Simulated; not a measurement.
ThNi2B2C: several calculations on one system

**1. Relaxation**

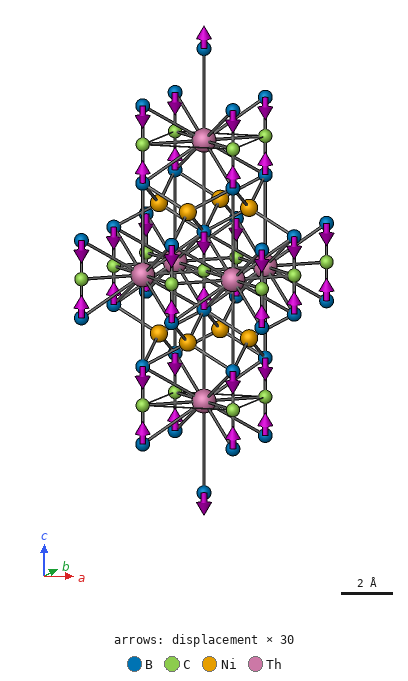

A relaxation of solid ThNi$_{2}$B$_{2}$C (built on the ThNi2B2C-type type) (coarse preliminary run). The starting structure is drawn; purple arrows show the displacements (the part carried along by the change of the cell is left out), magnified 30 times.

Style: ball-and-stick. Shown: the conventional cell (2 times the calculation's cell), slightly off an axis. Lengths and directions refer to the drawn axes.

Theory: DFT PBE, scalar-relativistic, plane waves, PAW.

The input:
```yaml
crystal:
  lattice:
    - [-1.8927835758, 1.8927835758, 5.2087652772]
    - [1.8927835758, -1.8927835758, 5.2087652772]
    - [1.8927835758, 1.8927835758, -5.2087652772]
  atoms:
    - { symbol: B, position: [0.148627, 0.148627, 0.0] }
    - { symbol: B, position: [0.851373, 0.851373, 0.0] }
    - { symbol: C, position: [0.0, 0.0, 0.0] }
    - { symbol: Ni, position: [0.75, 0.25, 0.5], spin: 0.05 }
    - { symbol: Ni, position: [0.25, 0.75, 0.5], spin: 0.05 }
    - { symbol: Th, position: [0.5, 0.5, 0.0] }
basis:
  ecutwfc: 420
  ecutrho_ratio: 4
kpoints:
  mp_grid: { grid: [8, 8, 8] }
hamiltonian:
  xc: pbe
scf:
  occupations: { method: gaussian, width: 0.05 }
  lower_state_search: "off"
output:
  forces: true
  stress: true
  eigenvalues: true
  populations: true
magnetization:
  spin_polarized: true
relax:
  f_tol: 0.04
  max_steps: 40
  cell: { stress_tol: 0.4, fix: [volume] }
checkpoint:
  read: start.run
  write: ck
  compress: false
  write_wavefunctions: false
  write_every: 100000
```

Run as
```bash
dft run input.yaml --threads 4 --pin off --max-ram 6144MiB --backend cpu --events-out ev --progress --plain --runs-dir out
```

> Describe the change and its energy.

The largest moves relative to the cell, 0.031 Å, are those of B1 and B2. B1 goes along −c. C and Th and Ni stay in place. The drawn cell changes at constant volume: a = b 3.786 → 3.774 Å (−0.3 %), c 10.418 → 10.479 Å (+0.6 %). Among the contacts that change: B1–Th6 3.660 → 3.713 Å, B1–C3 1.548 → 1.526 Å, B1–Th6 (another image) 3.092 → 3.075 Å, B1–Ni4 2.167 → 2.181 Å. The space group stays I4/mmm (No. 139). After 2 accepted moves (3 points after the start) the energy has fallen by 1.9 meV per atom. The largest force component goes from 0.41 to 0.0082 eV/Å. The pressure goes from −12.57 to −11.81 GPa. At 1 point the geometry stayed and the basis and grid were re-selected for the new cell (energy shift of less than 0.05 meV per atom at most each time). The program noted that the starting moments weren't kept. Cost: 17 s on 4 threads of Arm Neoverse V2 (shared host), peak memory 0.6 GiB.

**2. Relaxation**

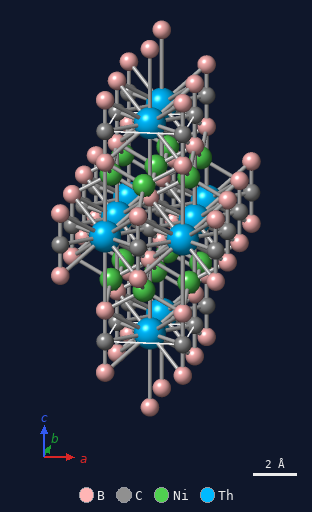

This is the input geometry for a relaxation of crystalline ThNi2B2C (built on the ThNi2B2C-type type) (coarse preliminary run). The picture is a ball-and-stick view of the conventional cell (2 times the calculation's cell), repeated 1 × 2 × 1 with one cell outlined, seen from a free direction. Lengths and directions refer to the drawn axes.

Case: volume 11.570 Å^3/atom.

Method: DFT PBE, scalar-relativistic, plane waves, PAW.

The input:
```yaml
crystal:
  lattice:
    - [-1.8457899731, 1.8457899731, 5.0940569413]
    - [1.8457899731, -1.8457899731, 5.0940569413]
    - [1.8457899731, 1.8457899731, -5.0940569413]
  atoms:
    - { symbol: B, position: [0.1478928081, 0.1478928081, 0.0] }
    - { symbol: B, position: [0.8521071919, 0.8521071919, 0.0] }
    - { symbol: C, position: [0.0, 0.0, 0.0] }
    - { symbol: Ni, position: [0.75, 0.25, 0.5], spin: 0.05 }
    - { symbol: Ni, position: [0.25, 0.75, 0.5], spin: 0.05 }
    - { symbol: Th, position: [0.5, 0.5, 0.0] }
basis:
  ecutwfc: 420
  ecutrho_ratio: 4
kpoints:
  mp_grid: { grid: [8, 8, 8] }
hamiltonian:
  xc: pbe
scf:
  occupations: { method: gaussian, width: 0.05 }
output:
  forces: true
  stress: true
  eigenvalues: true
  populations: true
magnetization:
  spin_polarized: true
relax:
  f_tol: 0.01
  max_steps: 40
  cell: { stress_tol: 0.1, fix: [volume] }
```

Run as
```bash
dft run input.yaml --threads 4 --pin off --max-ram 6144MiB --backend cpu --events-out ev --progress --plain --runs-dir out
```

What does the optimiser find from here?

Answer. The largest moves relative to the cell, 0.012 Å, are those of B1 and B2. B2 goes along −c. C and Th and Ni stay in place. The drawn cell changes at constant volume: a = b 3.692 → 3.700 Å (+0.2 %), c 10.188 → 10.142 Å (−0.5 %). Among the contacts that change: B1–Th6 3.587 → 3.559 Å, B1–Th6 (another image) 3.014 → 3.022 Å, Ni4–Th6 3.146 → 3.139 Å, C3–Th6 2.610 → 2.616 Å. The space group stays I4/mmm (No. 139). The energy falls by 0.2 meV per atom in 2 accepted moves (3 points after the start). The largest force component goes from 0.15 to 0.0024 eV/Å. The pressure goes from 0.26 to −0.05 GPa. The SCF was repeated once at an unchanged geometry on a basis and grid sized afresh for the cell, which shifted the energy by less than 0.05 meV per atom at most. The program noted that the starting moments weren't kept. Cost: 21 s on 4 threads of Arm Neoverse V2 (shared host), peak memory 0.59 GiB.

**3. A change**

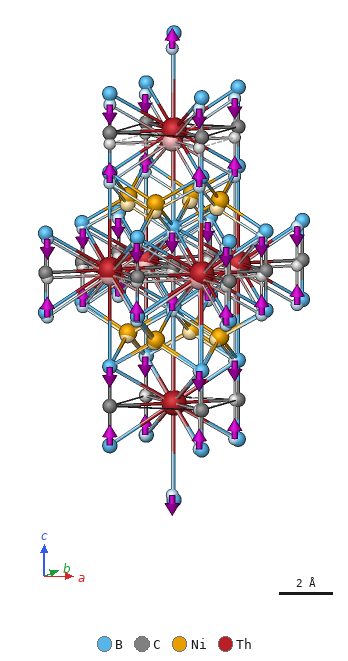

Crystalline ThNi$_{2}$B$_{2}$C (built on the ThNi2B2C-type type), drawn pale, and a changed version of it, drawn solid. The purple arrows show how the atoms are displaced (without the part that the change of the cell carries along), magnified 20 times. Style: ball-and-stick. Shown: the conventional cell (2 times the calculation's cell), slightly off an axis. Lengths and directions refer to the drawn axes.

Theory: DFT PBE, scalar-relativistic, plane waves, PAW. Set-up: plane-wave cutoff 420 eV; k-point mesh 12 × 12 × 12; occupations gaussian; smearing width 0.05 eV; collinear spin.

Q: What was done to the structure, and with what result?

A: The volume is changed by +10.0 %. The cell's shape and the atoms are relaxed at that volume. The energy rises by 58.6 meV per atom. The pressure goes from 0.0 to −14.9 GPa. The drawn cell changes as follows: a = b 3.698 → 3.802 Å (+2.8 %), c 10.153 → 10.567 Å (+4.1 %); the volume changes by +10.0 %. The largest moves relative to the cell, 0.040 Å, are those of B atoms. Ni and C and Th stay in place. Some distances before and after: B–Th 3.568 → 3.753 Å, B–Ni 2.116 → 2.202 Å, B–Th 3.019 → 3.093 Å, C–Th 2.615 → 2.688 Å. The space group stays I4/mmm (No. 139).
